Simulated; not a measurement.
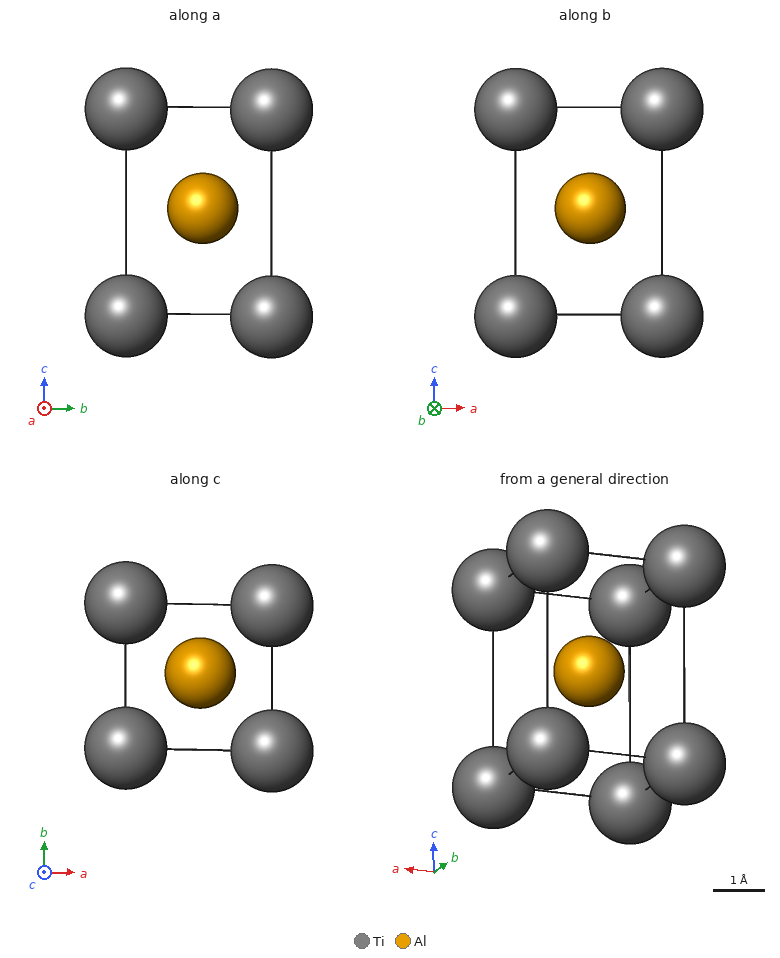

Drawn in the spheres-only manner and seen along the a axis, along the b axis, along the c axis and from a general direction. One unit cell is outlined, and atoms on its boundary appear in each equivalent place.

Lattice parameters: a = 2.92 Å, b = 2.90 Å, c = 4.13 Å, α = 90.38°, β = 89.92°, γ = 91.12°.

> Read off the composition.

TiAl. The cell holds 1 Ti, 1 Al, counting shared atoms by their share.

> Name the symmetric structure of which this is a distorted version.

It is a distorted form of a primitive tetragonal structure, space group P4/mmm (No. 123) within 0.25 Å: CuAu (L1₀) type.

Origin of the cell: a structure as deposited in the Crystallography Open Database. The cell was then strained or its atoms displaced on purpose. A calculation with the program used it as input.

At this level of theory the cell isn't at rest (stretched, at -7 GPa), so its distances can differ from those at equilibrium, the more so the softer the solid.

The PBE single point behind this (2 atoms in its input) took 63 s (wall time) on one thread (processor not recorded). Launch command: `dft run input.yaml --threads 1 --pin off --max-ram 1331MiB --backend cpu --events-out ev --progress --plain --runs-dir out`. The program was a development build.
